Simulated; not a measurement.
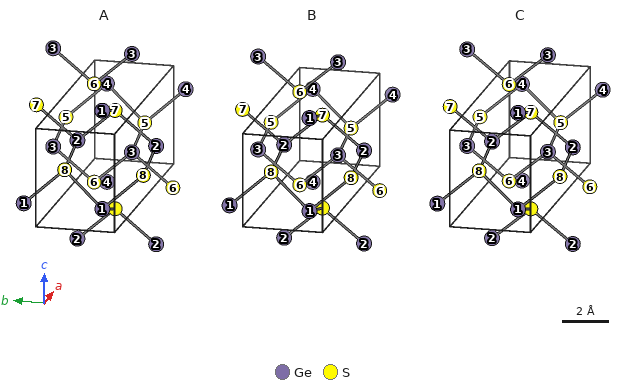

3 geometries from one relaxation of a crystal of GeS (set up in Pnma), in shuffled order. A ball-and-stick model of the cell of the calculation, seen from a free direction.

Theory: DFT r2SCAN, scalar-relativistic, plane waves, PAW. Set-up: plane-wave cutoff 500 eV; k-point mesh 4 × 8 × 6; occupations gaussian; smearing width 0.02 eV; no spin polarisation; cell and atoms relaxed; force threshold 0.01 eV/Å; at most 80 steps.

Order the frames from highest to lowest energy.

Answer. B, C, A. They are steps 0, 1, 6, at +9.8 meV per atom, +4.1 meV per atom relative to the last. After 4 accepted moves (6 points after the start) the energy has fallen by 9.8 meV per atom. Largest force component: 0.11 eV/Å at the start, 0.0013 eV/Å at the end. The pressure goes from 0.96 to 0.01 GPa. The line search rejected the trial step at point 4 of the run, counted from 0. At 1 point the geometry stayed and the basis and grid were re-selected for the new cell (energy shift of 0.4 meV per atom at most each time). The largest moves relative to the cell, 0.076 Å, are those of Ge1, Ge2, Ge3 and Ge4. Ge4 goes along [−1 0 −1]. By element the largest moves are Ge 0.076 Å, S 0.072 Å. The drawn cell changes as follows: a 10.481 → 10.836 Å (+3.4 %), b 3.646 → 3.591 Å (−1.5 %), c 4.299 → 4.543 Å (+5.7 %); the volume changes by +7.6 %. Among the contacts that change: Ge1–S8 2.438 → 2.421 Å, Ge1–S7 2.448 → 2.439 Å. Bond angles that change, for instance: S7–Ge1–S8 91.7° → 93.8°. The space group stays Pnma (No. 62).

Cost: a run of the r2SCAN cell relaxation behind this (8 atoms in its input) took 3.9 min on 2 threads of Arm Neoverse V1, with a peak memory of 1.1 GiB. The command was `dft run input.yaml --threads 2 --pin off --max-ram 5120MiB --backend cpu --events-out ev --progress --plain --runs-dir out`. The host was shared, so the time is rough. The program was a development build.
